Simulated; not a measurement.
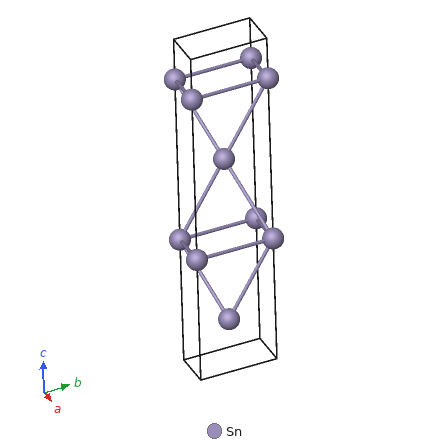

System: Sn, space group I4/mmm (No. 139). The picture shows the cell.

The given structure:
```
CELL_PARAMETERS angstrom
-1.75441 1.75461 -2.16749
-1.75441 -1.75461 2.16749
0.00000 7.01845 8.66996
ATOMIC_POSITIONS crystal
Sn 0.00000 0.00000 0.87500
Sn 0.50000 0.50000 0.12500
Sn 0.00000 0.00000 0.37500
Sn 0.50000 0.50000 0.62500
```

Computed with an electronic-structure code: rigid opening of a crystal across a plane by lengthening cell vector c along the normal, one cut a cell, unrelaxed, by plane-wave density functional theory with PAW datasets, free energies less that of the undisturbed cell; scalar-relativistic. Level: PBE with D3(BJ), no spin polarisation.

wave cutoff 420 eV; k mesh 20×20×6; occupations Gaussian; smearing width 0.15 eV; k shift (0, 0, 0) (mesh steps); start relaxed; height of the cut 0 (fraction of cell vector c).

Describe the result: the separation energy and traction against opening. The opening takes the values 0.0, 0.5, 1.0, 3.0 Å.

The separation energy rises from 0.0 mJ/m² at opening 0.0 Å to 996.7 mJ/m² at 3.0 Å. The traction goes from −0.16 GPa at opening 0.0 Å to 0.89 GPa at 3.0 Å, not monotonically, with a high of 6.02 GPa at 0.5 Å.

```
opening (Å)  separation energy (mJ/m²)  traction (GPa)
        0.0                        0.0           -0.16
        0.5                      196.0            6.02
        1.0                      482.9            5.12
        3.0                      996.7            0.89
```

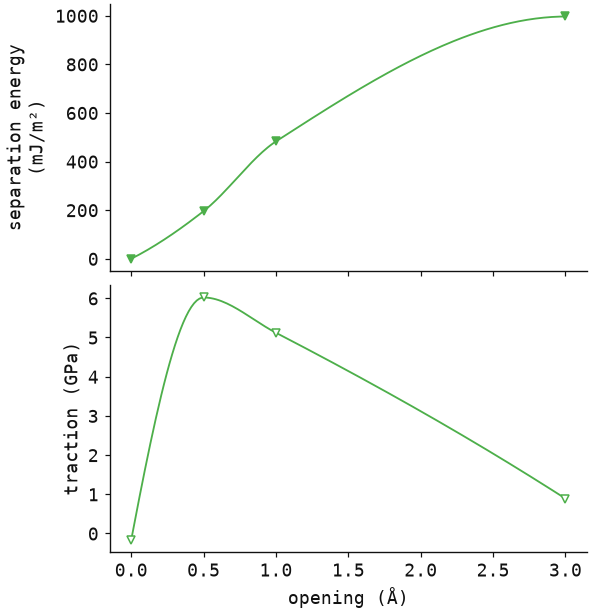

Timing: 4 of the runs behind this (PBE+D3(BJ) single point; inputs of 4 atoms) took 54 to 73 s of wall time each, on 2 threads of Arm Neoverse V2. Launch command: `dft run input.yaml --threads 2 --pin off --max-ram 5120MiB --backend cpu --events-out ev --progress --plain --runs-dir out`. The hosts were shared, so the times are rough. The program was a development build.
